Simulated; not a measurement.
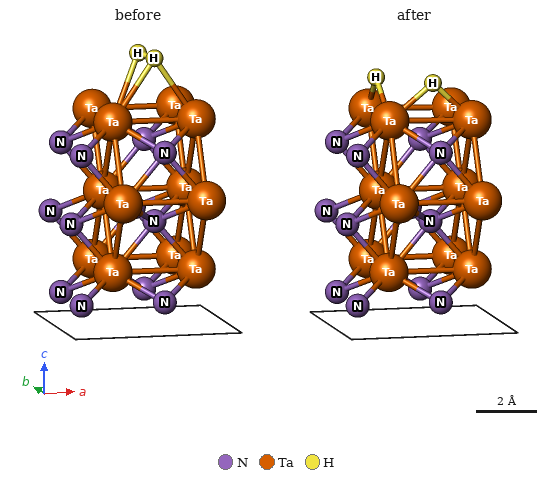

The structure of a slab of composition Ta6HN6 (cut from the P-6m2 phase) before (left) and after (right) a constrained relaxation, at one scale.

Style: ball-and-stick. Shown: the cell of the calculation, outlined in the plane, without the vacuum (origin shifted), slightly off an axis.

Case: 1 H2 a cell, tilted, over a hollow Ta-Ta site. The slab is the (1 0 0) face of TaN with H2 on it. 12 atoms are held fixed.

Level of theory: DFT PBE+D3(BJ), scalar-relativistic, plane waves, PAW. (plane-wave cutoff 420 eV; k-point mesh 3 × 3 × 1; occupations gaussian; smearing width 0.1 eV; no spin polarisation; dipole correction; atoms relaxed in a fixed cell; force threshold 0.04 eV/Å; at most 100 steps)

> What changed between the two?

After 12 geometry steps the energy has fallen by 2.485 eV per cell of the calculation. Largest force component left free by the constraints: 1.2 eV/Å at the start, 0.021 eV/Å at the end. The largest move is that of an H atom, 1.68 Å at 57° to the normal (−c side). By element the largest moves are H 1.68 Å, Ta 0.06 Å, N 0.02 Å. The lattice vectors keep their values. Near-neighbour distances that change, for instance: H–H 0.750 → 2.254 Å, H–Ta 3.369 → 1.916 Å, H–Ta 2.563 → 1.915 Å, H–Ta 2.522 → 1.933 Å. New near contacts form, among them: H–Ta (3.37 → 1.92 Å).

Limits of the set-up: the periodic images lie only 5.8 Å apart, so the values are limited by the cell's size.

The PBE+D3(BJ) relaxation behind this (26 atoms in its input) took 5 min on 4 threads of Arm Neoverse V2, with a peak memory of 2.3 GiB. The command was `dft run input.yaml --threads 4 --pin off --max-ram 10240MiB --backend cpu --events-out ev --progress --plain --runs-dir out`. The host was shared with other jobs. The program was a development build.
